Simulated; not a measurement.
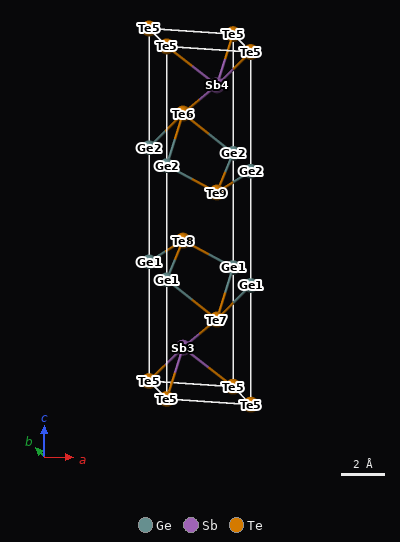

**Figure 1.** The structure (ball-and-stick view of the cell of the calculation, seen slightly off an axis; atoms are numbered from 1 in the order of the input). An atom can appear more than once, as a periodic image.

**Ge$_{2}$Sb$_{2}$Te$_{5}$: one change and its effect**

System: Ge$_{2}$Sb$_{2}$Te$_{5}$ (C2/m, 9 atoms in the cell).
Method of run A: DFT PBEsol, scalar-relativistic, plane waves, PAW, no spin polarisation.

The structure derives from a Materials Project entry. Text and figures count atoms from 1; the logs count them from 0 in places.

**The input, run A**
```yaml
crystal:
  lattice:
    - [4.2017340711, 0.0, 0.0]
    - [-2.1008670355, 3.6933905722, 0.0]
    - [0.0, 0.0, 17.1060849616]
  atoms:
    - { symbol: Ge, position: [0.0, 0.0, 0.3381076066] }
    - { symbol: Ge, position: [0.0, 0.0, 0.6618923934] }
    - { symbol: Sb, position: [0.3333333333, 0.6666666667, 0.1166940745] }
    - { symbol: Sb, position: [0.6666666667, 0.3333333333, 0.8833059255] }
    - { symbol: Te, position: [0.0, 0.0, 0.0] }
    - { symbol: Te, position: [0.3333333333, 0.6666666667, 0.7810582628] }
    - { symbol: Te, position: [0.6666666667, 0.3333333333, 0.2189417372] }
    - { symbol: Te, position: [0.3333333333, 0.6666666667, 0.4206821731] }
    - { symbol: Te, position: [0.6666666667, 0.3333333333, 0.5793178269] }
basis:
  ecutwfc: 420
kpoints:
  mp_grid: { grid: [12, 12, 4] }
hamiltonian:
  xc: pbesol
scf:
  occupations: { method: gaussian, width: 0.15 }
output:
  forces: true
  stress: true
  eigenvalues: true
```

Command:
```bash
dft run input.yaml --threads 2 --pin off --max-ram 5120MiB --backend cpu --events-out ev --progress --plain --runs-dir out
```

Hardware: 2 threads of Intel Xeon (Granite Rapids), 192 GiB of memory available, shared host.

**Output, shortened to warnings, some set-up lines, iterations and results (run A)**
```
Basis set: ecut = 420 eV, 5151 PW (Γ), exchange–correlation on 60×60×240 points (8 copies of the dense FFT grid, shifted against one another)
Symmetry: 4 space group operations
k-points: 164 of 576
Initial density: superposition of atomic densities (neutral atoms: chi_scale 0, normalization atom), corrected by the library's trained network
[...]
SCF iter   1: F=—  HF=-55831.550023 eV  |F-HF|=—  |Δ(HF+E_count)|=         —  Δρ=2.78e-3  dr2=1.05e-1  ethr=1.77e-3  ⟨swp⟩=7.1  Hψ=53064  notcnv=0
SCF iter   2: F=—  HF=-55831.564629 eV  |F-HF|=—  |Δ(HF+E_count)|=   1.46e-2  Δρ=2.91e-3  dr2=4.71e-1  ethr=7.64e-5  ⟨swp⟩=2.0  Hψ=26564  notcnv=0  defer=426
SCF iter   3: F=—  HF=-55831.529946 eV  |F-HF|=—  |Δ(HF+E_count)|=   3.47e-2  Δρ=8.58e-4  dr2=5.19e-3  ethr=7.64e-5  ⟨swp⟩=2.0  Hψ=15217  notcnv=0  defer=426
SCF iter   4: F=—  HF=-55831.529765 eV  |F-HF|=—  |Δ(HF+E_count)|=   1.80e-4  Δρ=2.19e-4  dr2=1.52e-4  ethr=3.76e-6  ⟨swp⟩=2.0  Hψ=17758  notcnv=0  defer=426
SCF iter   5: F=—  HF=-55831.529715 eV  |F-HF|=—  |Δ(HF+E_count)|=   5.07e-5  Δρ=8.77e-5  dr2=4.13e-5  ethr=1.10e-7  ⟨swp⟩=2.0  Hψ=19996  notcnv=0  defer=426
SCF iter   6: F=—  HF=-55831.529580 eV  |F-HF|=—  |Δ(HF+E_count)|=   1.35e-4  Δρ=3.72e-5  dr2=8.82e-6  ethr=2.99e-8  ⟨swp⟩=2.0  Hψ=19193  notcnv=0  defer=13
SCF iter   7: F=—  HF=-55831.529578 eV  |F-HF|=—  |Δ(HF+E_count)|=   1.35e-6  Δρ=1.96e-5  dr2=2.24e-6  ethr=6.39e-9  ⟨swp⟩=2.0  Hψ=18314  notcnv=0  defer=13
SCF iter   8: F=—  HF=-55831.529578 eV  |F-HF|=—  |Δ(HF+E_count)|=   2.28e-7  Δρ=6.51e-6  dr2=1.70e-7  ethr=1.62e-9  ⟨swp⟩=2.0  Hψ=18329  notcnv=0  defer=13
SCF iter   9: F=-55831.529578 eV  HF=-55831.529578 eV  |F-HF|=1.98e-9  |Δ(HF+E_count)|=   2.57e-8  Δρ=1.75e-6  dr2=1.33e-8  ethr=7.25e-11  ⟨swp⟩=10.2  Hψ=60932  notcnv=0
SCF 1 converged in 9 iterations: F = -55831.529578 eV  dr2 = 1.33e-8
SCF converged after 9 iterations
Free energy (F): -55831.529578 eV
Harris-Foulkes:  -55831.529578 eV  (|F-HF|=1.98e-9)
Internal energy: -55831.518723 eV  (E = F + TS)
E sigma→0 (E₀):  -55831.524150 eV
Entropy (-TS):   -0.010855 eV (-1.206 meV/atom)
Fermi energy:    9.573763 eV
--- Per-component energies (eV) ---
  E_band       = -1902.648805
  E_kinetic    = 1536.731216
  E_local      = -14029.003705  (includes V_loc(G=0)·N_el)
  E_nonlocal   = 19.194158
  E_hartree    = 7453.934962
  E_xc         = -1041.505753
  E_vxc        = -842.689724  (∫ρ·V_xc dr)
  E_paw        = -35869.540440  (= ΣΔE_a)
  E_vpaw       = -3494.753607  (= ΣTr[D̂ρ^β])
  E_aug_tail   = -0.000363  (compensation charges beyond the density's cutoff)
  E_ewald      = -13905.702460
  E_core_change = 4.373662  (= ΣΔE_core)
  E_smearing   = -0.010855  (= −TS)
  E_closure    = -0.000000  (closes the sum)
  Σ components = -55831.529578   (vs F -55831.529578, Δ=0.00e0)
--- Forces (eV/Å), atoms counted from 1 ---
  atom   1  Ge     0.00000000     0.00515046     0.05085135
  atom   2  Ge    -0.00000000    -0.00515046    -0.05085135
  atom   3  Sb    -0.00000000    -0.01256773     0.01952884
  atom   4  Sb     0.00000000     0.01256773    -0.01952884
  atom   5  Te    -0.00000000     0.00000000     0.00000000
  atom   6  Te     0.00000000     0.00245603     0.06633015
  atom   7  Te    -0.00000000    -0.00245603    -0.06633015
  atom   8  Te    -0.00000000    -0.02354433    -0.05182482
  atom   9  Te     0.00000000     0.02354433     0.05182482
  max |Σ_I F_I| component: 2.78e-28 eV/Å
--- Stress (GPa, compression-positive) ---
       -0.479460      -0.000000      -0.000000
       -0.000000      -1.294055      -0.314388
       -0.000000      -0.314388      -0.633984
  P = ⅓ Tr σ = -0.8025 GPa (-8.025 kbar)
```

Run B used a changed input.

**The two runs side by side**

| quantity | run A | run B |
| --- | --- | --- |
| outcome | converged | converged |
| free energy per atom (eV) | −6203.5033 | −6203.5016 |
| energy per atom, smearing taken to zero (eV) | −6203.5027 | −6203.5009 |
| gap on the mesh (eV) | 0.00 | 0.00 |
| pressure (GPa) | −0.80 | 1.18 |
| volume per atom (Å³) | 29.50 | 28.48 |
| largest force (eV/Å) | 0.066 | 0.113 |
| SCF iterations | 9 | 10 |
| irreducible k-points | 164 | 164 |
| plane waves at Γ | 5151 | 4933 |
| wall time (shared host) | 53 s | 53 s |

What was changed in the input?

The change (lines with − go, lines with + come):
```diff
-    - [-2.1008670355, 3.6933905722, 0.0]
+    - [-2.1008670355, 3.5660322766, 0.0]
```

With the same functional and potentials, run B lies 1.7 meV per atom higher. The pressure goes from −0.80 to 1.18 GPa. The largest force goes from 0.066 to 0.113 eV/Å. The volume per atom goes from 29.50 to 28.48 Å³. The SCF takes 10 iterations against 9. The plane waves at Γ go from 5151 to 4933.

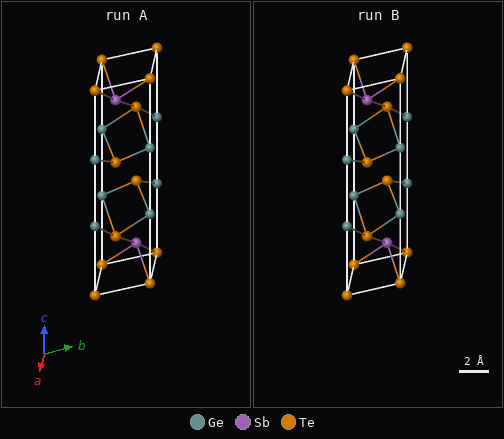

**Figure 2.** The two input geometries at one scale (ball-and-stick view of the cell of the calculation, seen at an oblique angle). No atom moves by more than 0.005 Å relative to the cell. Cell: a stays at 4.202 Å, b 4.249 → 4.139 Å (−2.6 %), c stays at 17.106 Å, γ 119.6° → 120.5°. Volume −3.4 %. Among the contacts that change: Ge–Te 2.839 → 2.765 Å, Sb–Te 3.020 → 2.951 Å, Sb–Te 3.170 → 3.104 Å, Ge–Te 3.197 → 3.132 Å.

**Output, shortened to warnings, some set-up lines, iterations and results (run B)**
```
Basis set: ecut = 420 eV, 4933 PW (Γ), exchange–correlation on 60×60×240 points (8 copies of the dense FFT grid, shifted against one another)
Symmetry: 4 space group operations
k-points: 164 of 576
Initial density: superposition of atomic densities (neutral atoms: chi_scale 0, normalization atom), corrected by the library's trained network
[...]
SCF iter   1: F=—  HF=-55831.536364 eV  |F-HF|=—  |Δ(HF+E_count)|=         —  Δρ=2.84e-3  dr2=1.52e-1  ethr=1.77e-3  ⟨swp⟩=7.3  Hψ=53717  notcnv=0
SCF iter   2: F=—  HF=-55831.521870 eV  |F-HF|=—  |Δ(HF+E_count)|=   1.45e-2  Δρ=1.83e-3  dr2=7.92e-2  ethr=1.10e-4  ⟨swp⟩=1.2  Hψ=15781  notcnv=0
SCF iter   3: F=—  HF=-55831.516303 eV  |F-HF|=—  |Δ(HF+E_count)|=   5.57e-3  Δρ=9.55e-4  dr2=1.86e-2  ethr=5.74e-5  ⟨swp⟩=2.7  Hψ=22590  notcnv=0
SCF iter   4: F=—  HF=-55831.514780 eV  |F-HF|=—  |Δ(HF+E_count)|=   1.52e-3  Δρ=5.06e-4  dr2=8.86e-3  ethr=1.35e-5  ⟨swp⟩=1.0  Hψ=12748  notcnv=0
SCF iter   5: F=—  HF=-55831.514355 eV  |F-HF|=—  |Δ(HF+E_count)|=   4.26e-4  Δρ=3.19e-4  dr2=1.09e-3  ethr=6.42e-6  ⟨swp⟩=1.8  Hψ=13771  notcnv=0
SCF iter   6: F=—  HF=-55831.514144 eV  |F-HF|=—  |Δ(HF+E_count)|=   2.11e-4  Δρ=1.34e-4  dr2=2.61e-4  ethr=7.87e-7  ⟨swp⟩=2.0  Hψ=16486  notcnv=0
SCF iter   7: F=—  HF=-55831.514115 eV  |F-HF|=—  |Δ(HF+E_count)|=   2.86e-5  Δρ=4.91e-5  dr2=3.23e-5  ethr=1.89e-7  ⟨swp⟩=2.0  Hψ=18315  notcnv=0
SCF iter   8: F=—  HF=-55831.513990 eV  |F-HF|=—  |Δ(HF+E_count)|=   1.25e-4  Δρ=2.83e-5  dr2=2.34e-6  ethr=2.34e-8  ⟨swp⟩=2.0  Hψ=22984  notcnv=0
SCF iter   9: F=—  HF=-55831.513990 eV  |F-HF|=—  |Δ(HF+E_count)|=   4.74e-7  Δρ=7.77e-6  dr2=2.89e-7  ethr=1.70e-9  ⟨swp⟩=2.0  Hψ=22476  notcnv=0
SCF iter  10: F=-55831.513990 eV  HF=-55831.513990 eV  |F-HF|=3.37e-8  |Δ(HF+E_count)|=   6.72e-9  Δρ=2.54e-6  dr2=5.36e-8  ethr=7.25e-11  ⟨swp⟩=11.1  Hψ=59857  notcnv=0
SCF 1 converged in 10 iterations: F = -55831.513990 eV  dr2 = 5.36e-8
SCF converged after 10 iterations
Free energy (F): -55831.513990 eV
Harris-Foulkes:  -55831.513990 eV  (|F-HF|=3.37e-8)
Internal energy: -55831.501759 eV  (E = F + TS)
E sigma→0 (E₀):  -55831.507874 eV
Entropy (-TS):   -0.012231 eV (-1.359 meV/atom)
Fermi energy:    10.167096 eV
--- Per-component energies (eV) ---
  E_band       = -1837.056700
  E_kinetic    = 1541.433004
  E_local      = -13776.182657  (includes V_loc(G=0)·N_el)
  E_nonlocal   = 20.195269
  E_hartree    = 7359.549556
  E_xc         = -1043.938523
  E_vxc        = -845.907555  (∫ρ·V_xc dr)
  E_paw        = -35870.147007  (= ΣΔE_a)
  E_vpaw       = -3495.691027  (= ΣTr[D̂ρ^β])
  E_aug_tail   = -0.000360  (compensation charges beyond the density's cutoff)
  E_ewald      = -14066.784704
  E_core_change = 4.373662  (= ΣΔE_core)
  E_smearing   = -0.012231  (= −TS)
  E_closure    = 0.000000  (closes the sum)
  Σ components = -55831.513990   (vs F -55831.513990, Δ=0.00e0)
--- Forces (eV/Å), atoms counted from 1 ---
  atom   1  Ge    -0.00000000    -0.02340936    -0.07313404
  atom   2  Ge     0.00000000     0.02340936     0.07313404
  atom   3  Sb     0.00000000     0.00058778    -0.05667176
  atom   4  Sb    -0.00000000    -0.00058778     0.05667176
  atom   5  Te     0.00000000     0.00000000     0.00000000
  atom   6  Te    -0.00000000    -0.02556269    -0.11014751
  atom   7  Te     0.00000000     0.02556269     0.11014751
  atom   8  Te     0.00000000     0.05178967     0.07660463
  atom   9  Te    -0.00000000    -0.05178967    -0.07660463
  max |Σ_I F_I| component: 0.00e0 eV/Å
--- Stress (GPa, compression-positive) ---
        0.635633       0.000000       0.000000
        0.000000       1.992190       0.593263
        0.000000       0.593263       0.898320
  P = ⅓ Tr σ = 1.1754 GPa (11.754 kbar)
```
